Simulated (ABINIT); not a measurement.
# TaS$_{2}$: positron calculation (part 2 of 2)

Continued. System: TaS$_{2}$ (P-3m1, 3 atoms in the cell). Method: Kohn-Sham DFT of a periodic cell, PBE, JTH PAW PBE v2.0, no spin polarisation (ABINIT 10.8.3); cutoff 408.17 eV, 6×6×4 k-mesh, fermi-dirac of 0.05 eV. The structure derives from an entry of the Crystallography Open Database.

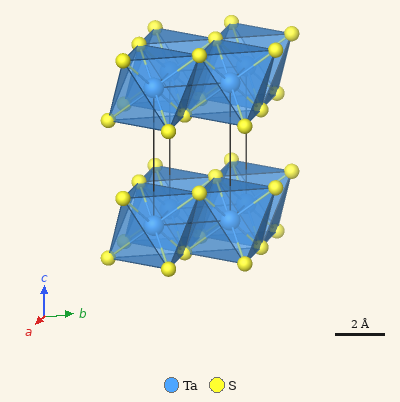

Figure 1. The input geometry (polyhedral view of the cell of the calculation, seen slightly off an axis; polyhedra are completed across the faces of the cell).

### What the program printed, continued
```
--- !EnergyTermsWithPAWCore
iteration_state     : {dtset: 1, }
comment             : 'Components of total free energy, including PAW core contributions'
Total energy        : -1.64034161216309E+04
Total energy DC     : -1.64034161218289E+04
Total energy (eV)   : -4.46359691839250E+05
Total energy DC (eV): -4.46359691844637E+05
...

 Cartesian components of stress tensor (hartree/bohr^3)
  sigma(1 1)= -2.62296317E-04  sigma(3 2)=  0.00000000E+00
  sigma(2 2)= -2.62296318E-04  sigma(3 1)=  0.00000000E+00
  sigma(3 3)= -3.66366551E-04  sigma(2 1)=  0.00000000E+00

-Cartesian components of stress tensor (GPa)         [Pressure=  8.7376E+00 GPa]
- sigma(1 1)= -7.71702408E+00  sigma(3 2)=  0.00000000E+00
- sigma(2 2)= -7.71702409E+00  sigma(3 1)=  0.00000000E+00
- sigma(3 3)= -1.07788761E+01  sigma(2 1)=  0.00000000E+00

================================================================================
== DATASET  2 ==================================================================

--- !DatasetInfo
iteration_state: {dtset: 2, }
dimensions: {natom: 3, nkpt: 1, mband: 1, nsppol: 1, nspinor: 1, nspden: 1, mpw: 538, }
cutoff_energies: {ecut:  15.0, pawecutdg:  30.0, }
electrons: {nelect:   1.00000000E+00, charge:   0.00000000E+00, occopt:   2.00000000E+00, tsmear:   1.00000000E-02, }
meta: {optdriver: 0, ionmov: 0, optcell: 0, iscf: 17, paral_kgb: 0, }
...

 mkfilename : getden/=0, take file _DEN from output of DATASET   1.

 Exchange-correlation functional for the present dataset will be:
  GGA: Perdew-Burke-Ernzerhof functional - ixc=11
  J.P.Perdew, K.Burke, M.Ernzerhof, PRL 77, 3865 (1996)

 Real(R)+Recip(G) space primitive vectors, cartesian coordinates (Bohr,Bohr^-1):
 R(1)=  6.3305825  0.0000000  0.0000000  G(1)=  0.1579633  0.0912002  0.0000000
 R(2)= -3.1652913  5.4824453  0.0000000  G(2)=  0.0000000  0.1824004  0.0000000
 R(3)=  0.0000000  0.0000000 11.0737951  G(3)=  0.0000000  0.0000000  0.0903033
 Unit cell volume ucvol=  3.8433901E+02 bohr^3
 Angles (23,13,12)=  9.00000000E+01  9.00000000E+01  1.20000000E+02 degrees

 Coarse grid specifications (used for wave-functions):

 getcut: wavevector=  0.0000  0.0000  0.0000  ngfft=  24  24  40
         ecut(hartree)=     15.000   => boxcut(ratio)=   2.07182

 Fine grid specifications (used for densities):

 getcut: wavevector=  0.0000  0.0000  0.0000  ngfft=  32  32  60
         ecut(hartree)=     30.000   => boxcut(ratio)=   2.05013

--- Pseudopotential description ------------------------------------------------
- pspini: atom type   1  psp file is ./Ta.GGA_PBE-JTH.xml
 Pseudopotential format is: paw10
 basis_size (lnmax)=  6 (lmn_size= 18), orbitals=   0   0   1   1   2   2
 Spheres core radius: rc_sph= 2.41973345
 Shapefunction is SIN type: shapef(r)=[sin(pi*r/rshp)/(pi*r/rshp)]**2
 Radius for shape functions =  2.11065461
 Compensation charge density is not taken into account in XC energy/potential

- pspini: atom type   2  psp file is ./S.GGA_PBE-JTH.xml
 Pseudopotential format is: paw10
 basis_size (lnmax)=  4 (lmn_size=  8), orbitals=   0   0   1   1
 Spheres core radius: rc_sph= 1.90380259
 Shapefunction is SIN type: shapef(r)=[sin(pi*r/rshp)/(pi*r/rshp)]**2
 Radius for shape functions =  1.40128485
 Compensation charge density is not taken into account in XC energy/potential

--------------------------------------------------------------------------------

================================================================================

--- !BeginCycle
iteration_state: {dtset: 2, }
solver: {iscf: 17, nstep: 80, nline: 4, wfoptalg: 10, }
tolerances: {toldfe: 1.00E-09, }
...

     iter   Etot(hartree)      deltaE(h)  residm     nres2
 ETOT  1  -79.464490752767    -7.946E+01 4.600E+00 1.876E-01
 ETOT  2  -79.807915058977    -3.434E-01 8.707E-01 1.605E-01
 ETOT  3  -79.863518012512    -5.560E-02 8.079E-01 1.289E-01
 ETOT  4  -79.888752082702    -2.523E-02 1.700E-01 6.034E-02
 ETOT  5  -79.901311840880    -1.256E-02 1.588E-01 2.382E-03
 ETOT  6  -79.910326607375    -9.015E-03 2.834E-02 5.695E-03
 ETOT  7  -79.914752324654    -4.426E-03 3.366E-02 7.337E-03
 ETOT  8  -79.922310631495    -7.558E-03 9.234E-03 2.502E-02
 ETOT  9  -79.940517536095    -1.821E-02 2.623E-01 4.570E-02
 ETOT 10  -80.006866435379    -6.635E-02 6.014E-02 3.170E-01
 ETOT 11  -80.075409514778    -6.854E-02 3.029E-01 4.396E-01
 ETOT 12  -80.123889690665    -4.848E-02 8.617E-01 8.275E-01
 ETOT 13  -80.136797547918    -1.291E-02 3.422E-02 8.127E-01
 ETOT 14  -80.141487702918    -4.690E-03 7.032E-02 8.633E-01
 ETOT 15  -80.142858321998    -1.371E-03 6.443E-03 8.278E-01
 ETOT 16  -80.143244946578    -3.866E-04 1.666E-02 7.849E-01
 ETOT 17  -80.143586508581    -3.416E-04 1.066E-03 7.497E-01
 ETOT 18  -80.143658549052    -7.204E-05 2.010E-03 8.725E-01
 ETOT 19  -80.143687430672    -2.888E-05 1.704E-04 8.102E-01
 ETOT 20  -80.142085166913     1.602E-03 3.036E-04 2.698E-01
 ETOT 21  -80.143704024544    -1.619E-03 5.050E-05 1.131E-01
 ETOT 22  -80.143254021338     4.500E-04 5.729E-05 4.143E-03
 ETOT 23  -80.143645088353    -3.911E-04 1.590E-05 3.055E-04
 ETOT 24  -80.143707558248    -6.247E-05 2.139E-05 2.261E-05
 ETOT 25  -80.143707920953    -3.627E-07 2.517E-06 6.129E-06
 ETOT 26  -80.143707228022     6.929E-07 3.805E-06 7.224E-08
 ETOT 27  -80.143707836919    -6.089E-07 4.718E-07 2.419E-08
 ETOT 28  -80.143708164323    -3.274E-07 7.036E-07 3.197E-09
 ETOT 29  -80.143708177719    -1.340E-08 8.819E-08 1.346E-09
 ETOT 30  -80.143708183247    -5.527E-09 1.362E-07 1.989E-10
 ETOT 31  -80.143708185314    -2.068E-09 1.739E-08 1.674E-10
 ETOT 32  -80.143708186865    -1.551E-09 2.646E-08 5.343E-12
 ETOT 33  -80.143708187397    -5.324E-10 3.348E-09 2.406E-11
 ETOT 34  -80.143708187594    -1.963E-10 5.127E-09 6.020E-13

 At SCF step   34, etot is converged :
  for the second time, diff in etot=  1.963E-10 < toldfe=  1.000E-09

--- !ResultsGS
iteration_state: {dtset: 2, }
comment   : Summary of ground state results
lattice_vectors:
- [  6.3305825,   0.0000000,   0.0000000, ]
- [ -3.1652913,   5.4824453,   0.0000000, ]
- [  0.0000000,   0.0000000,  11.0737951, ]
lattice_lengths: [   6.33058,    6.33058,   11.07380, ]
lattice_angles: [ 90.000,  90.000, 120.000, ] # degrees, (23, 13, 12)
lattice_volume:   3.8433901E+02
convergence: {deltae: -1.963E-10, res2:  6.020E-13, residm:  5.127E-09, diffor:  0.000E+00, }
etotal    :  -8.01437082E+01
entropy   :   0.00000000E+00
fermie    :  -4.18395898E-01
cartesian_stress_tensor: null
pressure_GPa: null
xred      :
- [  0.0000E+00,   0.0000E+00,   0.0000E+00, Ta]
- [  6.6667E-01,   3.3333E-01,   7.5000E-01,  S]
- [  3.3333E-01,   6.6667E-01,   2.5000E-01,  S]
cartesian_forces: null
force_length_stats: {min: null, max: null, mean: null, }
...

 Integrated electronic density in atomic spheres:
 ------------------------------------------------
 Atom  Sphere_radius  Integrated_density
    1        2.41973          0.01002456
    2        1.90380          0.01626629
    3        1.90380          0.01626629

--------------------------------------------------------------------------------
 Results for electron-positron annihilation:

2 computations of positron lifetime have been performed (with different enhancement factors).

########## Lifetime computation 1

 # Zero-positron density limit of Arponen and Pajanne provided by Boronski & Nieminen
   + GGA corrections
   Ref.: Boronski and R.M. Nieminen, Phys. Rev. B 34, 3820 (1986)
         B. Barbiellini, M.J. Puska, T. Torsti and R.M.Nieminen, Phys. Rev. B 51, 7341 (1995)
 # Enhancement factor of Boronski & Nieminen
   Ref.: Boronski and R.M. Nieminen, Phys. Rev. B 34, 3820 (1986)

 Positron lifetime                         (ps)   =  2.95628349E+02
 Positron lifetime with IPM for core elec. (ps)   =  2.97340681E+02
 Annihilation rate                         (ns-1) =  3.38262553E+00
 Annihilation rate with IPM for core elec. (ns-1) =  3.36314559E+00

 Annihilation rate core/valence decomposition:
   Core    contribution to ann.rate          (ns-1) =  1.02363301E-01
   Valence contribution to ann.rate          (ns-1) =  3.28026222E+00
   Core    contribution to ann.rate with IPM (ns-1) =  7.98154384E-02
   Valence contribution to ann.rate with IPM (ns-1) =  3.28333015E+00

 Annihilation rate PAW decomposition:
   Plane-wave contribution to ann.rate          (ns-1) =  3.42045423E+00
   Plane-wave valence contribution to ann.rate  (ns-1) =  3.34967477E+00
   On-site core contribution to ann.rate        (ns-1) =  3.15838469E-02
   On-site valence contribution to ann.rate     (ns-1) = -6.94125489E-02
   Plane-wave contribution to ann.rate with IPM (ns-1) =  3.39690963E+00
   Plane-wave core contrb. to ann.rate with IPM (ns-1) =  3.57242091E-02

########## Lifetime computation 2

 # Zero-positron density limit of Arponen and Pajanne provided by Boronski & Nieminen
   + GGA corrections
   Ref.: Boronski and R.M. Nieminen, Phys. Rev. B 34, 3820 (1986)
         B. Barbiellini, M.J. Puska, T. Torsti and R.M.Nieminen, Phys. Rev. B 51, 7341 (1995)
 # Enhancement factor of Boronski & Nieminen IN THE RPA LIMIT
   Ref.: Boronski and R.M. Nieminen, Phys. Rev. B 34, 3820 (1986)

 Positron lifetime                         (ps)   =  2.45439212E+02
 Positron lifetime with IPM for core elec. (ps)   =  2.46557951E+02
 Annihilation rate                         (ns-1) =  4.07432860E+00
 Annihilation rate with IPM for core elec. (ns-1) =  4.05584162E+00

 Annihilation rate core/valence decomposition:
   Core    contribution to ann.rate          (ns-1) =  1.02413511E-01
   Valence contribution to ann.rate          (ns-1) =  3.97191509E+00
   Core    contribution to ann.rate with IPM (ns-1) =  7.98154384E-02
   Valence contribution to ann.rate with IPM (ns-1) =  3.97602618E+00

 Annihilation rate PAW decomposition:
   Plane-wave contribution to ann.rate          (ns-1) =  4.11227582E+00
   Plane-wave valence contribution to ann.rate  (ns-1) =  4.04143632E+00
   On-site core contribution to ann.rate        (ns-1) =  3.15740102E-02
   On-site valence contribution to ann.rate     (ns-1) = -6.95212236E-02
   Plane-wave contribution to ann.rate with IPM (ns-1) =  4.08972750E+00
   Plane-wave core contrb. to ann.rate with IPM (ns-1) =  3.57242091E-02

      (*) IPM=Independent particle Model

================================================================================

 ----iterations are completed or convergence reached----

 Mean square residual over all n,k,spin=   51.268E-10; max=  51.268E-10
 reduced coordinates (array xred) for    3 atoms
       0.000000000000      0.000000000000      0.000000000000
       0.666666666667      0.333333333333      0.750000000000
       0.333333333333      0.666666666667      0.250000000000
 rms dE/dt=  0.0000E+00; max dE/dt=  0.0000E+00; dE/dt below (all hartree)
    1       0.000000000000      0.000000000000      0.000000000000
    2       0.000000000000      0.000000000000      0.000000000000
    3       0.000000000000      0.000000000000      0.000000000000

 cartesian coordinates (angstrom) at end:
    1      0.00000000000000     0.00000000000000     0.00000000000000
    2      1.67500000000000     0.96706170091000     4.39500000000000
    3     -0.00000000000000     1.93412340182000     1.46500000000000
 length scales=  6.330582521791  6.330582521791 11.073795097820 bohr
              =  3.350000000000  3.350000000000  5.860000000000 angstroms
 Fermi (or HOMO) energy (hartree) =  -0.41840   Average Vxc (hartree)=  -0.30415
 Eigenvalues (hartree) for nkpt=   1  k points:
 kpt#   1, nband=  1, wtk=  1.00000, kpt=  0.0000  0.0000  0.0000 (reduced coord)
  -0.41840

--- !EnergyTerms
iteration_state     : {dtset: 2, }
comment             : Components of total free energy in Hartree
kinetic             :  8.34646107378336E-02
local_psp           : -1.77869840506711E+00
PAW spherical_terms :  2.46304640034828E-02
positronic          : -1.67060333032579E+00
electronic          : -7.97253117720518E+01
electron_positron_interaction:  1.25220780710539E+00
total_energy        : -8.01437072952722E+01
total_energy_eV     : -2.18082137439650E+03
...

--- !EnergyTermsDC
iteration_state     : {dtset: 2, }
comment             : '"Double-counting" decomposition of free energy'
band_energy         : -4.18395898235673E-01
PAW spherical_terms :  0.00000000000000E+00
electron_positron_dc: -1.25220832441156E+00
positronic          : -1.67060422264724E+00
electronic          : -7.97253117720518E+01
electron_positron_interaction:  1.25220780710539E+00
total_energy_dc     : -8.01437081875936E+01
total_energy_dc_eV  : -2.18082139867780E+03
...

== END DATASET(S) ==============================================================
================================================================================

 -outvars: echo values of variables after computation  --------
            acell      6.3305825218E+00  6.3305825218E+00  1.1073795098E+01 Bohr
           etotal1    -7.9725311772E+01
           etotal2    -8.0143708188E+01
            fcart1    -0.0000000000E+00  3.9291156895E-28 -0.0000000000E+00
                       6.8054280032E-28  9.8227892238E-28 -2.2231923468E-02
                      -6.8054280032E-28 -1.3751904913E-27  2.2231923468E-02
            fcart2     9.9999999999E+99  9.9999999999E+99  9.9999999999E+99
                       9.9999999999E+99  9.9999999999E+99  9.9999999999E+99
                       9.9999999999E+99  9.9999999999E+99  9.9999999999E+99
            rprim      1.0000000000E+00  0.0000000000E+00  0.0000000000E+00
                      -5.0000000000E-01  8.6602540380E-01  0.0000000000E+00
                       0.0000000000E+00  0.0000000000E+00  1.0000000000E+00
           strten1    -2.6229631717E-04 -2.6229631767E-04 -3.6636655111E-04
                       0.0000000000E+00  0.0000000000E+00  0.0000000000E+00
           strten2     9.9999999999E+99  9.9999999999E+99  9.9999999999E+99
                       9.9999999999E+99  9.9999999999E+99  9.9999999999E+99
           xangst      0.0000000000E+00  0.0000000000E+00  0.0000000000E+00
                       1.6750000000E+00  9.6706170091E-01  4.3950000000E+00
                      -3.2693021784E-17  1.9341234018E+00  1.4650000000E+00
             xred      0.0000000000E+00  0.0000000000E+00  0.0000000000E+00
                       6.6666666667E-01  3.3333333333E-01  7.5000000000E-01
                       3.3333333333E-01  6.6666666667E-01  2.5000000000E-01
 Calculation completed.
```

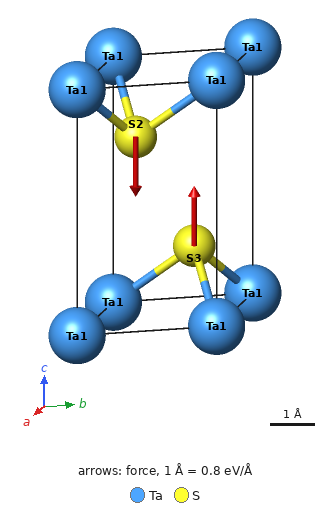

Figure 2. Forces on the atoms as red arrows (ball-and-stick view of the cell of the calculation, seen slightly off an axis; atoms are numbered from 1 in the order of the input). The largest act on S2, S3 (1.14 eV/Å). The geometry is not a stationary point of this energy.

This output came from the following input.

### Input
```
# Datasets
ndtset 2

# Pseudopotentials
pp_dirpath "./"
pseudos "Ta.GGA_PBE-JTH.xml, S.GGA_PBE-JTH.xml"

# Structure
acell 3.35 3.35 5.86 Angstrom
rprim
     1.0000000000     0.0000000000     0.0000000000
    -0.5000000000     0.8660254038     0.0000000000
     0.0000000000     0.0000000000     1.0000000000
ntypat 2
znucl 73 16
natom 3
typat 1 2 2
xred
            0.0            0.0            0.0
            2/3            1/3            3/4
            1/3            2/3            1/4

# Plane-wave basis
ecut 15.0
pawecutdg 30.0

# Exchange and correlation
ixc 11

# SCF cycle
nstep 80

# Output
iomode 3
prteig 0
prtebands 0
prtwf 0

# Dataset 1: electrons
kptopt1 1
ngkpt1 6 6 4
nshiftk1 1
shiftk1 0.0 0.0 0.0
nband1 17
occopt1 3
tsmear1 0.00183747
tolvrs1 1.0e-10
prtden1 1

# Dataset 2: positron in the electrons' density
positron2 1
ixcpositron2 3
getden2 1
kptopt2 0
nkpt2 1
kpt2 0.0 0.0 0.0
nband2 1
occopt2 2
occ2 1.0
posocc2 1.0
toldfe2 1.0e-9
optforces2 0
optstress2 0
prtden2 0
```

Run as:
```bash
abinit run.abi > log 2>&1
```

### Key numbers

```csv
quantity,value
outcome,converged
space group (tolerance 0.01 Å),P-3m1 (164)
electrons treated,25
free energy,−2169.4363 eV
positron lifetime (one of the program's estimates),245.4 ps
Fermi energy,4.820 eV
gap on the k-point mesh,none (metallic)
pressure,8.74 GPa
largest force (length of the vector),1.143 eV/Å
hardware,"1 thread of Arm Neoverse V1, 24 GiB of memory available, shared host"
```

### Notes

Points of doubt noted for this run: PAW basis incomplete for positron. Spin–orbit coupling is left out, which matters for Ta. The cell holds an odd number of electrons but the run has no spin polarisation, so it comes out as a metal. The cell is under a pressure of 8.7 GPa at this level, so it is not at its equilibrium volume.
